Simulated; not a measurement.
# What a change does: geometry relaxation on ZrN

System: ZrN (2 atoms in the cell).
Method of run 1: Kohn-Sham DFT of a periodic cell, revPBE, built-in PAW, no spin polarisation.

The structure derives from an entry of the Crystallography Open Database. Text and figures count atoms from 1; the logs count them from 0 in places.

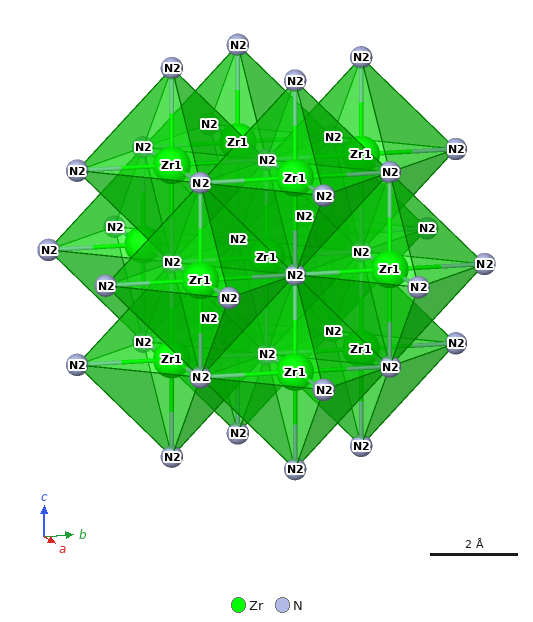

**Figure 1.** The input geometry (polyhedral view of the cell 4 times as large as that of the calculation, set on its symmetry axes, seen slightly off an axis; polyhedra are completed across the faces of the cell; atoms are numbered from 1 in the order of the input).

The input, run 1:
```yaml
crystal:
  lattice:
    - [0.0, 2.3, 2.3]
    - [2.3, 0.0, 2.3]
    - [2.3, 2.3, 0.0]
  atoms:
    - { symbol: Zr, position: [0.5, 0.5, 0.5] }
    - { symbol: "N", position: [0.0, 0.0, 0.0] }
hamiltonian:
  xc: revpbe
  pseudopotentials: { kind: paw }
kpoints:
  mp_grid: { grid: [10, 10, 10] }
scf:
  occupations: { method: fermi_dirac, width: 0.05 }
output:
  forces: true
  stress: true
relax:
  f_tol: 0.01
  max_steps: 40
  cell: { stress_tol: 0.05 }
```

Launched with:
```bash
dft run input.yaml --threads 2 --pin off --max-ram 5632MiB --backend cpu --events-out ev --progress --plain --runs-dir out
```

Hardware: 2 threads of Arm Neoverse V1, 24 GiB of memory available, shared host.

Output, shortened to warnings, some set-up lines, iterations and results (run 1):
```
Basis set: ecut = 420 eV, 531 PW (Γ), exchange–correlation on 48×48×48 points (8 copies of the dense FFT grid, shifted against one another)
Symmetry: 48 space group operations
k-points: 47 of 1000
Initial density: superposition of atomic densities (neutral atoms: chi_scale 0, normalization atom), corrected by the library's trained network
[...]
SCF iter   1: F=—  HF=-4577.165314 eV  |F-HF|=—  |Δ(HF+E_count)|=         —  Δρ=2.16e-3  dr2=3.01e-4  ethr=1.77e-3  ⟨swp⟩=5.0  Hψ=3000  notcnv=0
SCF iter   2: F=—  HF=-4577.165157 eV  |F-HF|=—  |Δ(HF+E_count)|=   1.58e-4  Δρ=1.10e-3  dr2=7.91e-5  ethr=1.77e-6  ⟨swp⟩=2.0  Hψ=1349  notcnv=0
SCF iter   3: F=—  HF=-4577.165207 eV  |F-HF|=—  |Δ(HF+E_count)|=   5.05e-5  Δρ=2.14e-4  dr2=7.13e-6  ethr=4.65e-7  ⟨swp⟩=1.8  Hψ=820  notcnv=0
SCF iter   4: F=-4577.165207 eV  HF=-4577.165207 eV  |F-HF|=3.52e-8  |Δ(HF+E_count)|=   6.74e-7  Δρ=2.02e-5  dr2=5.48e-8  ethr=4.19e-8  ⟨swp⟩=2.1  Hψ=984  notcnv=0
SCF iter   5: F=-4577.165207 eV  HF=-4577.165207 eV  |F-HF|=2.28e-10  |Δ(HF+E_count)|=   5.10e-8  Δρ=6.12e-6  dr2=5.23e-9  ethr=3.22e-10  ⟨swp⟩=2.6  Hψ=1010  notcnv=0
[... 24 lines ...]
SCF iter   6: F=-4577.166381 eV  HF=-4577.166381 eV  |F-HF|=2.73e-12  |Δ(HF+E_count)|=  9.09e-13  Δρ=5.09e-9  dr2=2.49e-15  ethr=1.00e-12  ⟨swp⟩=1.0  Hψ=611  notcnv=0
SCF iter   7: F=-4577.166381 eV  HF=-4577.166381 eV  |F-HF|=0.00e0  |Δ(HF+E_count)|=  2.73e-12  Δρ=7.56e-10  dr2=8.64e-17  ethr=1.00e-12  ⟨swp⟩=1.0  Hψ=611  notcnv=0
SCF iter   8: F=-4577.166381 eV  HF=-4577.166381 eV  |F-HF|=9.09e-13  |Δ(HF+E_count)|=  2.73e-12  Δρ=1.25e-10  dr2=2.21e-18  ethr=1.00e-12  ⟨swp⟩=2.0  Hψ=1629  notcnv=0
SCF 4 converged in 8 iterations: F = -4577.166381 eV  dr2 = 2.21e-18
relax step   4: F+E_penalty+E_count = -4577.16638059 eV  Δ(F+E_penalty+E_count) = -4.438e-4 eV  max|allowed force component| = 5.916e-29 eV/Å  Δτ_max = 0.0000 Å  P = +0.010 …
basis re-selected at this cell: Δ(F+E_penalty+E_count) = -4.438e-4 eV, ΔP = +0.025 GPa vs the last step (what re-selecting the basis moved, of the pressure what is left beyond the Pulay correction that the steps carried, after the strain that the cell walked since its last selection, with what the …
SCF converged after 8 iterations
Free energy (F): -4577.166381 eV
Harris-Foulkes:  -4577.166381 eV  (|F-HF|=9.09e-13)
Internal energy: -4577.159917 eV  (E = F + TS)
E sigma→0 (E₀):  -4577.163149 eV
Entropy (-TS):   -0.006464 eV (-3.232 meV/atom)
Fermi energy:    17.468803 eV
--- Per-component energies (eV) ---
  E_band       = -30.501323
  E_kinetic    = 466.432572
  E_local      = -631.952246  (includes V_loc(G=0)·N_el)
  E_nonlocal   = 121.989249
  E_hartree    = 190.333615
  E_xc         = -224.250790
  E_vxc        = -270.375748  (∫ρ·V_xc dr)
  E_paw        = -3085.869456  (= ΣΔE_a)
  E_vpaw       = -97.262494  (= ΣTr[D̂ρ^β])
  E_aug_tail   = 0.000114  (compensation charges beyond the density's cutoff)
  E_ewald      = -1413.773242
  E_core_change = -0.069731  (= ΣΔE_core)
  E_smearing   = -0.006464  (= −TS)
  E_closure    = 0.000000  (closes the sum)
  Σ components = -4577.166381   (vs F -4577.166381, Δ=0.00e0)
--- Forces (eV/Å), atoms counted from 1 ---
  atom   1  Zr     0.00000000    -0.00000000    -0.00000000
  atom   2  N     -0.00000000     0.00000000     0.00000000
  max |Σ_I F_I| component: 1.09e-28 eV/Å
--- Stress (GPa, compression-positive) ---
        0.010282      -0.000000      -0.000000
       -0.000000       0.010282      -0.000000
       -0.000000      -0.000000       0.010282
  P = ⅓ Tr σ = 0.0103 GPa (0.103 kbar)
--- Relaxed structure (3 steps of the walk, 3 accepted, 1 SCFs on fresh bases) ---
  F+E_penalty+E_count = -4577.16638059 eV   max|allowed force component| = 5.916e-29 eV/Å   (the final SCF, on the basis selected at the relaxed cell)
  cell:  # Å, volume = 24.5239 Å³
    - [-1.6295331905812595e-33, 2.305966989702329, 2.305966989702329]
    - [2.305966989702329, -3.057223219737353e-34, 2.305966989702329]
    - [2.305966989702329, 2.305966989702329, -6.104587840021415e-34]
  atoms:
    - { symbol: Zr, position: [0.49999999999999994, 0.49999999999999994, 0.49999999999999994] }
    - { symbol: N, position: [8.72250880615987e-37, -3.05287808214134e-36, -4.7973798433624065e-36] }
```

For run 2 the input was changed thus:
```diff
-  xc: revpbe
+  xc: blyp
+  dispersion: d3bj
```

How does run 2 compare with run 1?

The total energies belong to different models, so their difference says nothing on which is more stable or more accurate. The volume per atom goes from 12.26 to 11.87 Å³. The functional changes from revPBE to BLYP. The SCF takes 46 iterations over all geometry steps against 26. On the same kind of shared host run 2 took about 1.7 times as long.

Output, shortened to warnings, some set-up lines, iterations and results (run 2):
```
Basis set: ecut = 420 eV, 531 PW (Γ), exchange–correlation on 48×48×48 points (8 copies of the dense FFT grid, shifted against one another)
Symmetry: 48 space group operations
k-points: 47 of 1000
Initial density: superposition of atomic densities (neutral atoms: chi_scale 0, normalization atom), corrected by the library's trained network
[...]
SCF iter   1: F=—  HF=-4587.334274 eV  |F-HF|=—  |Δ(HF+E_count)|=         —  Δρ=2.62e-2  dr2=1.66e-1  ethr=1.77e-3  ⟨swp⟩=5.1  Hψ=3020  notcnv=0
SCF iter   2: F=—  HF=-4587.306030 eV  |F-HF|=—  |Δ(HF+E_count)|=   2.82e-2  Δρ=1.39e-2  dr2=5.34e-2  ethr=9.78e-4  ⟨swp⟩=1.7  Hψ=1066  notcnv=0  defer=8
SCF iter   3: F=—  HF=-4587.294066 eV  |F-HF|=—  |Δ(HF+E_count)|=   1.20e-2  Δρ=9.33e-4  dr2=1.50e-4  ethr=3.14e-4  ⟨swp⟩=2.0  Hψ=972  notcnv=0  defer=8
SCF iter   4: F=—  HF=-4587.294060 eV  |F-HF|=—  |Δ(HF+E_count)|=   6.06e-6  Δρ=7.86e-5  dr2=1.27e-6  ethr=8.80e-7  ⟨swp⟩=2.2  Hψ=849  notcnv=0  defer=8
SCF iter   5: F=—  HF=-4587.294068 eV  |F-HF|=—  |Δ(HF+E_count)|=   8.37e-6  Δρ=1.21e-5  dr2=1.07e-8  ethr=7.46e-9  ⟨swp⟩=2.3  Hψ=918  notcnv=0  defer=8
[... 50 lines ...]
SCF iter   8: F=-4587.305364 eV  HF=-4587.305364 eV  |F-HF|=9.09e-13  |Δ(HF+E_count)|=  9.09e-13  Δρ=2.78e-8  dr2=9.76e-14  ethr=1.00e-12  ⟨swp⟩=1.0  Hψ=611  notcnv=0
SCF iter   9: F=-4587.305364 eV  HF=-4587.305364 eV  |F-HF|=0.00e0  |Δ(HF+E_count)|=    0.00e0  Δρ=1.99e-8  dr2=4.79e-14  ethr=1.00e-12  ⟨swp⟩=1.0  Hψ=611  notcnv=0
SCF iter  10: F=-4587.305364 eV  HF=-4587.305364 eV  |F-HF|=9.09e-13  |Δ(HF+E_count)|=    0.00e0  Δρ=3.38e-9  dr2=2.02e-15  ethr=1.00e-12  ⟨swp⟩=3.0  Hψ=1902  notcnv=0
SCF 7 converged in 10 iterations: F = -4587.305364 eV  dr2 = 2.02e-15
relax step   7: F+E_penalty+E_count = -4587.30536403 eV  Δ(F+E_penalty+E_count) = +0.000e0 eV  max|allowed force component| = 4.891e-29 eV/Å  Δτ_max = 0.0000 Å  P = -0.001 …
basis re-selected at this cell: Δ(F+E_penalty+E_count) = +0.000e0 eV, ΔP = -0.001 GPa vs the last step (what re-selecting the basis moved, of the pressure what is left beyond the Pulay correction that the steps carried, after the strain that the cell walked since its last selection, with what the …
SCF converged after 10 iterations
Free energy (F): -4587.305364 eV
Harris-Foulkes:  -4587.305364 eV  (|F-HF|=9.09e-13)
Internal energy: -4587.299371 eV  (E = F + TS)
E sigma→0 (E₀):  -4587.302367 eV
Entropy (-TS):   -0.005993 eV (-2.997 meV/atom)
Fermi energy:    18.513614 eV
--- Per-component energies (eV) ---
  E_band       = -13.848465
  E_kinetic    = 470.880099
  E_local      = -619.766102  (includes V_loc(G=0)·N_el)
  E_nonlocal   = 124.633122
  E_hartree    = 188.059834
  E_xc         = -221.353561
  E_vxc        = -266.673573  (∫ρ·V_xc dr)
  E_paw        = -3098.771436  (= ΣΔE_a)
  E_vpaw       = -99.041798  (= ΣTr[D̂ρ^β])
  E_aug_tail   = 0.000120  (compensation charges beyond the density's cutoff)
  E_ewald      = -1429.060368
  E_disp       = -2.004320  (pairwise vdW)
  E_core_change = 0.083242  (= ΣΔE_core)
  E_smearing   = -0.005993  (= −TS)
  E_closure    = 0.000000  (closes the sum)
  Σ components = -4587.305364   (vs F -4587.305364, Δ=0.00e0)
--- Forces (eV/Å), atoms counted from 1 ---
  atom   1  Zr     0.00000000    -0.00000000     0.00000000
  atom   2  N     -0.00000000     0.00000000    -0.00000000
  max |Σ_I F_I| component: 8.73e-29 eV/Å
--- Stress (GPa, compression-positive) ---
       -0.001095      -0.000000      -0.000000
       -0.000000      -0.001095      -0.000000
       -0.000000      -0.000000      -0.001095
  P = ⅓ Tr σ = -0.0011 GPa (-0.011 kbar)
--- Relaxed structure (5 steps of the walk, 5 accepted, 2 SCFs on fresh bases) ---
  F+E_penalty+E_count = -4587.30536403 eV   max|allowed force component| = 4.891e-29 eV/Å   (the final SCF, on the basis selected at the relaxed cell)
  cell:  # Å, volume = 23.7453 Å³
    - [9.517311534640463e-34, 2.281299307840991, 2.281299307840991]
    - [2.281299307840991, -2.6631280391270384e-33, 2.281299307840991]
    - [2.281299307840991, 2.281299307840991, -1.1747905184486748e-33]
  atoms:
    - { symbol: Zr, position: [0.49999999999999994, 0.49999999999999994, 0.49999999999999994] }
[...]
```

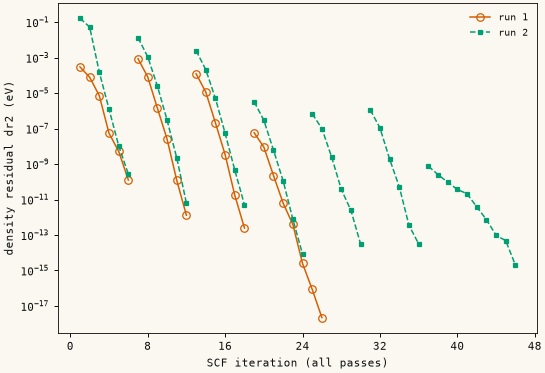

**Figure 2.** Convergence of the two runs: density residual dr2 against the SCF iteration. A break in a curve parts two SCF passes. Run 1 takes 26 iterations in all, and run 2 takes 46.

The two runs side by side:

| quantity | run 1 | run 2 |
| --- | --- | --- |
| outcome | converged | converged |
| free energy per atom (eV) | −2288.5832 | −2293.6527 |
| energy per atom, smearing taken to zero (eV) | −2288.5816 | −2293.6512 |
| pressure (GPa) | 0.01 | 0.00 |
| volume per atom (Å³) | 12.26 | 11.87 |
| largest force (eV/Å) | 0.000 | 0.000 |
| SCF iterations | 26 | 46 |
| irreducible k-points | 47 | 47 |
| wall time (shared host) | 2.4 s | 4.1 s |

For both runs: Points of doubt noted for this run: forces on files of another functional. The cell holds an odd number of electrons but the run has no spin polarisation.
